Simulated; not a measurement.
# Energy of AlN along a strain of the cell

System: AlN (R-3m, 2 atoms in the cell).
Method: DFT, PBE, all-electron PAW with datasets made for the crystal, scalar-relativistic, no spin polarisation.

The 6 runs differ only in the geometry, by a strain of the cell at fixed fractional positions. Against run 4, the strain is εxx = −0.01 η, εxy = η, εxz = η, εyy = −0.01 η, εyz = η and εzz = −0.01 η. The structure derives from an entry of the Crystallography Open Database.

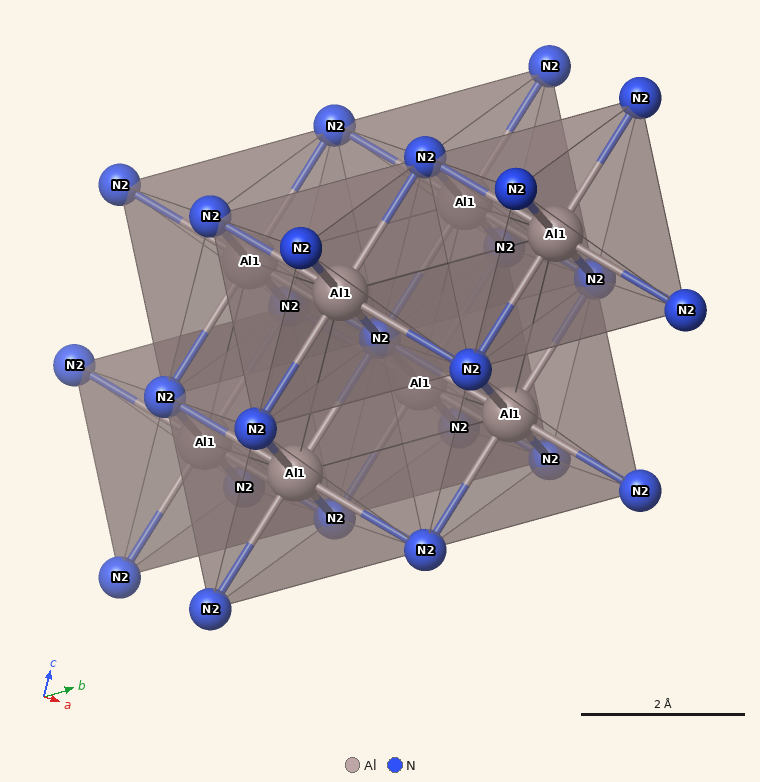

Figure 1. The structure of run 4 (polyhedral view of the reduced cell, seen slightly off an axis; polyhedra are completed across the faces of the cell; atoms are numbered from 1 in the order of the input).

### Input of run 4
```yaml
crystal:
  lattice:
    - [0.01978, 1.98789, 1.98789]
    - [1.98789, 0.01978, 1.98789]
    - [1.98789, 1.98789, 0.01978]
  atoms:
    - { symbol: Al, position: [0.0, 0.0, 0.0] }
    - { symbol: "N", position: [0.5, 0.5, 0.5] }
kpoints:
  mp_grid: { grid: [10, 10, 10] }
scf:
  occupations: { method: fermi_dirac, width: 0.02 }
hamiltonian:
  xc: pbe
  pseudopotentials: { kind: all_electron, datasets: crystal }
output:
  forces: true
  stress: true
  eigenvalues: true
  efg: { contact_densities: true }
```

Command:
```bash
dft run input.yaml --threads 1 --pin off --max-ram 3072MiB --backend cpu --events-out ev --progress --plain --runs-dir out
```

Lattice vectors (Å) and fractional positions of run 4:
```
   0.019780    1.987890    1.987890
   1.987890    0.019780    1.987890
   1.987890    1.987890    0.019780
Al  0.000000  0.000000  0.000000
N   0.500000  0.500000  0.500000
```

Run 3 differs from it as follows:
```diff
-    - [0.01978, 1.98789, 1.98789]
-    - [1.98789, 0.01978, 1.98789]
-    - [1.98789, 1.98789, 0.01978]
+    - [-0.01978, 1.96811, 1.96811]
+    - [1.96811, -0.01978, 1.96811]
+    - [1.96811, 1.96811, -0.01978]
```

### Results, with one run withheld

| run | strain parameter η (%) | free energy per atom, from the lowest run given (meV) | pressure (GPa) | gap on the mesh (eV) |
| --- | --- | --- | --- | --- |
| 1 | −1.9901 | 20.21 | 25.90 | 4.30 |
| 2 | −1.4926 | 7.60 | 25.69 | 4.60 |
| 3 | −0.9951 | ? | ? | ? |
| 4 | 0.0000 | 0.00 | 25.56 | 4.98 |
| 5 | 0.4975 | 7.84 | 25.69 | 4.74 |
| 6 | 0.9951 | 21.02 | 25.91 | 4.49 |

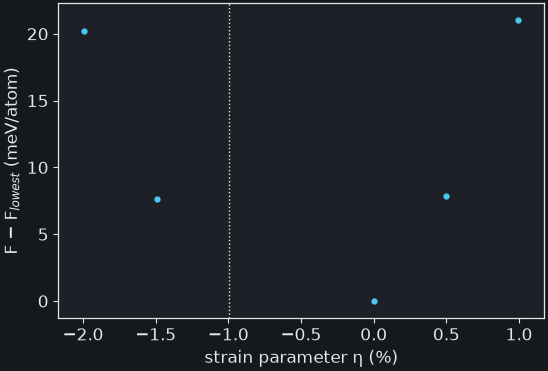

Figure 2. Free energy per atom of the runs given; the dotted line marks run 3.

Fit the runs given and predict run 3.

A cubic polynomial in the coordinate, fitted to the 5 runs given, misses them by under 0.01 meV per atom. With x = η + 0.3980, it reads F = −2.4913 + 2.0789 x + 10.454 x² + 0.12082 x³ (meV per atom). At run 3 it gives −0.03 meV per atom, and the run itself gives −0.03. The fit has its minimum at η = −0.4976 %. The gap on the mesh lies between 4.30 eV (run 1) and 4.98 eV (run 4); run 3 has 4.91 eV. These are gaps of this functional on this mesh, which can miss the band edges; they aren't the measured gap.

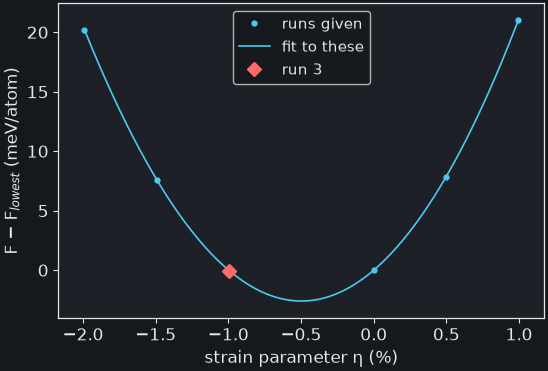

Figure 3. The fit and the withheld run.

### Output, shortened to warnings, some set-up lines, iterations and results (run 3)
```
Basis set: ecut = 380 eV, 259 PW (Γ), exchange–correlation on 36×36×36 points (8 copies of the dense FFT grid, shifted against one another)
Symmetry: 12 space group operations
k-points: 116 of 1000
Initial density: superposition of atomic densities (neutral atoms: chi_scale 0, normalization atom)
[...]
SCF iter   1: F=—  HF=-8101.571498 eV  |F-HF|=—  |Δ(HF+E_count)|=         —  Δρ=1.90e-1  dr2=5.64e0  ethr=7.37e-2  ⟨swp⟩=2.1  Hψ=5380  notcnv=0
SCF iter   2: F=—  HF=-8100.035797 eV  |F-HF|=—  |Δ(HF+E_count)|=    1.54e0  Δρ=6.89e-2  dr2=3.65e-1  ethr=4.34e-3  ⟨swp⟩=2.1  Hψ=4206  notcnv=0
SCF iter   3: F=—  HF=-8099.948696 eV  |F-HF|=—  |Δ(HF+E_count)|=   8.71e-2  Δρ=1.93e-2  dr2=2.92e-2  ethr=4.34e-3  ⟨swp⟩=3.0  Hψ=2144  notcnv=0  defer=1
SCF iter   4: F=—  HF=-8099.961787 eV  |F-HF|=—  |Δ(HF+E_count)|=   1.31e-2  Δρ=3.16e-3  dr2=1.44e-3  ethr=3.64e-4  ⟨swp⟩=2.1  Hψ=1867  notcnv=0  defer=3
SCF iter   5: F=—  HF=-8099.962345 eV  |F-HF|=—  |Δ(HF+E_count)|=   5.59e-4  Δρ=4.12e-4  dr2=9.14e-6  ethr=1.80e-5  ⟨swp⟩=2.3  Hψ=2446  notcnv=0  defer=5
SCF iter   6: F=—  HF=-8099.962346 eV  |F-HF|=—  |Δ(HF+E_count)|=   9.49e-7  Δρ=1.06e-4  dr2=9.17e-7  ethr=1.14e-7  ⟨swp⟩=3.0  Hψ=2288  notcnv=0  defer=1
SCF iter   7: F=-8099.962347 eV  HF=-8099.962347 eV  |F-HF|=3.37e-9  |Δ(HF+E_count)|=   8.21e-8  Δρ=1.31e-5  dr2=1.15e-8  ethr=1.15e-8  ⟨swp⟩=2.8  Hψ=1534  notcnv=0
SCF 1 converged in 7 iterations: F = -8099.962345 eV  dr2 = 1.15e-8
  Residual-converged pass: ⟨swp⟩=3.8  Hψ=1994  notcnv=0  max |occ|·‖R‖ = 5.1e-6 eV (tolerance 5.3e-6 eV)  dr2=1.02e-8  dr2_onsite=1.08e-8  max |Δocc| = 0.0e0
SCF converged after 7 iterations
Free energy (F): -8099.962345 eV
Harris-Foulkes:  -8099.962345 eV  (|F-HF|=3.37e-9)
Internal energy: -8099.962345 eV  (E = F + TS)
E sigma→0 (E₀):  -8099.962345 eV
Past the cutoff: the bands carry plane waves up to 1.75 times it, of which those up to 1.5 times it add -0.000080 eV an atom, each by itself; the spheres take 0.000049 eV an atom off the energy for waves past 1.75 times it
By the cutoff:   a pressure is off by up to 0.006 GPa (1.2 times the spheres' own share and the shells' term, over an atom's volume, and 0.004 GPa: a bound that held against runs at twice the plane waves)
Past the cutoffs: a stress includes 0.0050 GPa for waves and charges beyond them, in addition to the slope of what the spheres take
In the spheres:  the bands' charges fall short by 3.0e-6 e at most (sound up to 1e-3), those of shells solved beside the bands by 2.0e-7 e (sound up to 5e-4)
Fermi energy:    16.835881 eV
--- Per-component energies (eV) ---
  E_band       = 61.021588
  E_kinetic    = 135.624829
  E_local      = -941.315433  (includes V_loc(G=0)·N_el)
  E_nonlocal   = -9.551050
  E_hartree    = 486.362720
  E_xc         = -92.180067
  E_vxc        = -111.467413  (∫ρ·V_xc dr)
  E_paw        = -9166.517172  (= ΣΔE_a)
  E_vpaw       = -2909.090951  (= ΣTr[D̂ρ^β])
  E_ewald      = -1436.481413
  E_smearing   = -0.000000  (= −TS)
  E_closure    = 2924.095241  (closes the sum)
  Σ components = -8099.962345   (vs F -8099.962345, Δ=0.00e0)
  The terms above E_closure are by the made datasets' own strengths, without shells solved beside the bands.
--- Forces (eV/Å), atoms counted from 1 ---
  atom   1  Al     0.00000000     0.00000000     0.00000000
  atom   2  N      0.00000000     0.00000000    -0.00000000
  max |Σ_I F_I| component: 3.32e-30 eV/Å
--- Stress (GPa, compression-positive) ---
       25.556783       3.385161       3.385161
        3.385161      25.556783       3.385161
        3.385161       3.385161      25.556783
  P = ⅓ Tr σ = 25.5568 GPa (255.568 kbar)
  It holds what live shells' own plane waves past their cutoff add
--- PAW observables at the nuclei: V_zz in 10²¹ V/m², potentials from the cell's mean, atoms counted from 1 ---
  atom   1  Al V_zz =    +0.074964   η = 0.0000   by run symmetry: allowed
            electrostatic potential = -1235.338779 V   contact ρ = 10085.014737 e/Å³
  atom   2  N  V_zz =    -0.423159   η = 0.0000   by run symmetry: allowed
            electrostatic potential = -521.657804 V   contact ρ = 1412.412744 e/Å³
```

Cost: 6 timed runs behind this (inputs of 2 atoms) took 4.6 to 5.9 s of wall time each (median 5.5 s), on one thread of Intel Xeon Platinum 8488C (Sapphire Rapids). The hosts were shared, so the times are rough. The program was a development build.
